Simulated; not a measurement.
```yaml
crystal:
  lattice:
    - [5.77030, 0.00000, 0.00000]
    - [0.00000, -5.76674, 0.00000]
    - [0.00000, 0.00000, -3.12681]
  atoms:
    - { symbol: In, position: [0.00000, 0.50000, 0.75000] }
    - { symbol: In, position: [0.50000, 0.00000, 0.25000] }
    - { symbol: Sb, position: [0.50000, 0.50000, 0.99744] }
    - { symbol: Sb, position: [0.00000, 0.00000, 0.49744] }
```

Space group Imm2; a structure from a database of computed crystals, not necessarily the ambient phase; PAW files of the earlier set (soft_1).

Computed with DFT LDA, scalar-relativistic, plane waves, PAW.

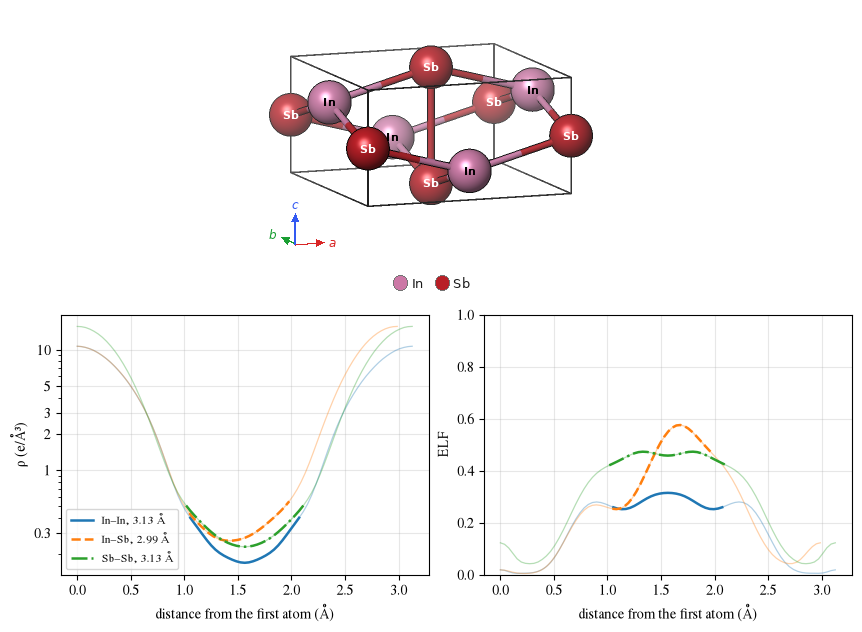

InSb. Valence pseudo-density and electron localisation function along straight lines between neighbouring atoms. Thin, pale parts lie inside the atomic spheres. The structure is drawn too.

The density is the valence pseudo-density of a PAW calculation; it isn't the true density close to the nuclei.

Q: Compare the contacts.

A: In–In (3.13 Å): ρ at the midpoint is about 0.17 e/Å³; the ELF is about 0.30 at the midpoint; no localised pair shows between them.
In–Sb (2.99 Å): ρ at the midpoint is about 0.26 e/Å³; the ELF is about 0.50 at the midpoint.
Sb–Sb (3.13 Å): ρ at the midpoint is about 0.23 e/Å³; the ELF is about 0.45 at the midpoint.

The LDA single point behind this (2 atoms in its input) took 69 s on 2 threads of Arm Neoverse N1, with a peak memory of 0.78 GiB. Command: `dft run input.yaml --threads 2 --pin off --max-ram 4096MiB --backend cpu --events-out ev --progress --plain --runs-dir out`. The host was shared with other jobs. The program was a development build.
